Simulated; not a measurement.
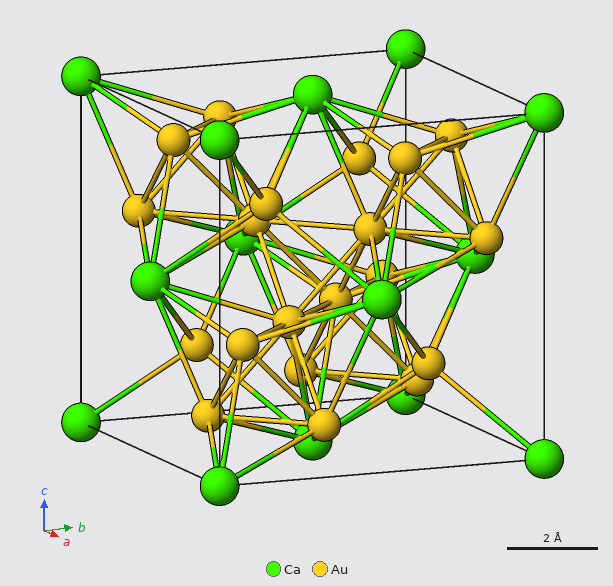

Ball-and-stick drawing of the structure, looking slightly off an axis. The lines enclose the conventional unit cell; boundary atoms appear with their images.

CaAu$_{5}$, space group F-43m (No. 216), a = 7.864 Å, b = 7.864 Å, c = 7.864 Å, α = 90.00°, β = 90.00°, γ = 90.00°. Starting structure: a structure as deposited in the Crystallography Open Database. Earlier steps of the study may have refined or changed the cell and positions. It was run through an electronic-structure code as a DFT input.

This one geometry was computed with an electronic-structure code (DFT, plane waves, PAW) at four levels of theory: PBEsol, r2SCAN, PBE and PBE with spin-orbit coupling.

> Which level gives the highest pressure at this volume, and what does that say about its equilibrium volume?

Highest: PBE (0.0 GPa), which points to the largest equilibrium volume. Lowest, with the smallest volume: PBEsol (-5.9 GPa). Levels within 0.5 GPa of each other can't be told apart.

> How does the band gap change with the level of theory?

All levels give a metal.

> Collect the results in a table.

| level | cutoff (eV) | k-mesh of the run's cell | gap (eV) | pressure (GPa) |
| --- | --- | --- | --- | --- |
| PBEsol | 420 | 8×8×8 | metal | -5.9 |
| r2SCAN | 500 | 8×8×8 | metal | -2.8 |
| PBE | 420 | 8×8×8 | metal | 0.0 |
| PBE with spin-orbit coupling | 420 | 8×8×8 | metal | -1.1 |

Gaps are taken on the k-mesh or band path of each run.

Wall-clock times with 6 atoms in the input: PBE single point, 2.5 min; PBEsol single point, 2.7 min; r2SCAN single point, 4.1 min; PBE single point with spin-orbit coupling, 7.3 min. They ran on one thread of Arm Neoverse V1. The times give a sense of scale, and aren't a controlled comparison. The hosts were shared with other jobs. The program was a development build.
